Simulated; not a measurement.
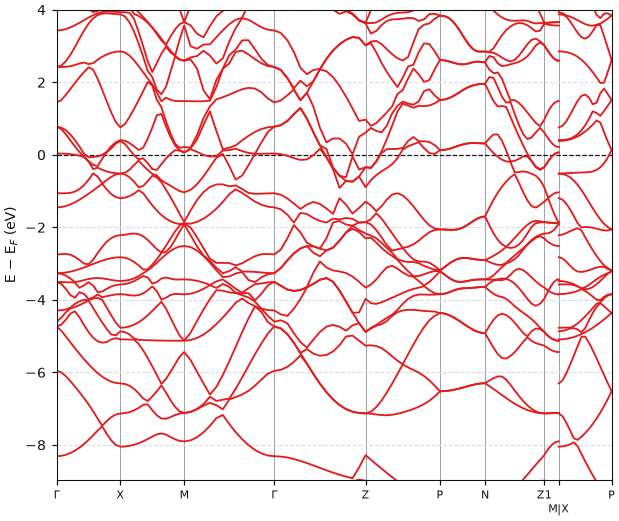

Band structure. Energies are counted from the Fermi level.

Question: Which of these calculations gave it?
A. W₂B, space group I4/mcm (No. 140), 6 atoms in the primitive cell (a = 5.568 Å, c = 4.744 Å (tetragonal axes)); PBE
B. CdI2-type TaS₂, space group P-3m1 (No. 164), 3 atoms in the cell (a = 3.350 Å, c = 5.860 Å (hexagonal axes)); PBE
C. YbNi₂, space group Fd-3m (No. 227), 6 atoms in the primitive cell (cubic a = 7.099 Å); LDA

Answer: A. A metal: bands cross the Fermi level along this path. At X the nearest levels lie 0.51 eV below and 0.38 eV above the Fermi level. A body-centred tetragonal lattice: the path Γ–X–M–Γ–Z–P–N–Z1–M|X–P runs through the special points of its Brillouin zone.

Method: PBE, built-in PAW, no spin polarisation, no spin-orbit coupling, 5×5×5 k mesh, 420 eV cutoff, Fermi-Dirac smearing of 0.05 eV.

Spin-orbit coupling is left out, which matters for W. The k mesh is thin for a metal, so its Fermi level is uncertain by some hundredths of an eV. The cell is at 5 GPa in this functional. Bands are joined in order of energy, so crossings between the computed points show as kinks or gaps. In reduced coordinates of the cell that was run, X is (0, 0, 0.5), M is (−0.5, 0.5, 0.5), Z is (0.431, 0.431, −0.431), P is (0.25, 0.25, 0.25), N is (0, 0.5, 0) and Z1 is (−0.431, 0.569, 0.431).

Wall-clock times: PBE band structure (2 runs, 3 to 6 atoms), 3.9 to 11 s each; LDA band structure (6 atoms), 2.2 min. They ran on 2 threads of various Arm Neoverse and Intel Xeon processors. Launch command of the longest: `dft run input.yaml --threads 2 --pin off --max-ram 5632MiB --backend cpu --events-out ev --progress --plain --runs-dir out`. Each time covers all that its run computed. The hosts were shared with other jobs. The program was a development build.
